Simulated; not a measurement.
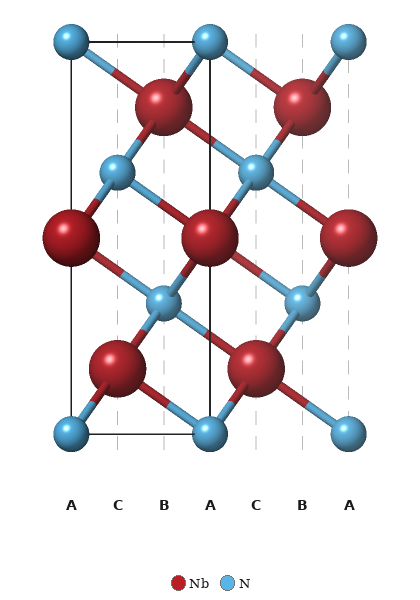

Projection along an edge of the hexagonal mesh, stacking direction [111] upwards. The dashed lines mark the three columns A (0, 0), B (1/3, 2/3) and C (2/3, 1/3). The box is the hexagonal cell of the face-centred cubic lattice. The sequence starts with the first layer at or above the cell's origin.

NbN. Coordinates: a calculation's input that goes back to an entry of the Crystallography Open Database (an earlier step may have relaxed or displaced it).

### Give the sequence of layers in one repeat, with element and column.

N(A) – Nb(C) – N(B) – Nb(A) – N(C) – Nb(B) (six layers in 7.60 Å).

### How are the N layers alone stacked?

N layers alone: ABC, the cubic close-packed type.

### Which positions between or in the N layers do the other atoms fill?

Nb: three octahedral sites (per hexagonal cell).

Cost: the PBE single point behind this (16 atoms in its input) took 9 s of wall time on 4 threads (processor not recorded). The program was a development build.
